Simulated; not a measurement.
Consider KMnF₃.

```xyz
5
Lattice="4.1893 0.0000 0.0000 0.0000 4.1893 0.0000 0.0000 0.0000 4.1893" Properties=species:S:1:pos:R:3 pbc="T T T"
Mn    0.0000    0.0000    0.0000
K     2.0947    2.0947    2.0947
F     0.0000    0.0000    2.0947
F     0.0000    2.0947    0.0000
F     2.0947    0.0000    0.0000
```

Space group Pm-3m; spin-polarised.

Level of theory: Kohn-Sham DFT of a periodic cell, PBEsol, built-in PAW.

> What can the converged valence pseudo-density, electron localisation function and spin density tell about the bonding?

Mn–F (2.09 Å): the density is about 0.42 e/Å³ at the midpoint; the ELF peaks at about 0.80 in the valence shell of F, 0.6 Å from its nucleus, and is about 0.10 at the midpoint (no shared electron pair shows on this line).
K–F (2.96 Å): ρ at the midpoint is about 0.06 e/Å³; the ELF is about 0 at the midpoint: a largely ionic contact.
The spin density sits on Mn: +4.1 μB in one cell of 5 atoms, with smaller moments on F (up to +0.08 μB): parallel moments, as they must be, since the calculation's own cell holds one magnetic site. The cell of the calculation (5 atoms) carries 5.0 μB of net spin moment.

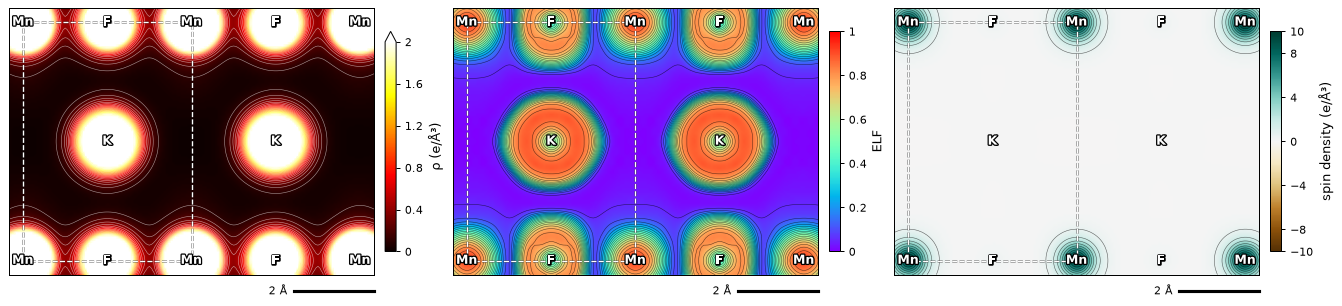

Computed valence pseudo-density, electron localisation function and spin density on the (110) plane of the conventional cell, in this order. 

The density is the valence pseudo-density of a PAW calculation; it isn't the true density close to the nuclei.

Cost: the PBEsol single point behind this (5 atoms in its input) took 2.6 s of wall time on 2 threads of Intel Xeon 6975P-C (Granite Rapids), with a peak memory of 0.46 GiB. The command was `dft run input.yaml --threads 2 --pin off --max-ram 5632MiB --backend cpu --events-out ev --progress --plain --runs-dir out`. The host was shared with other jobs. The program was a development build.
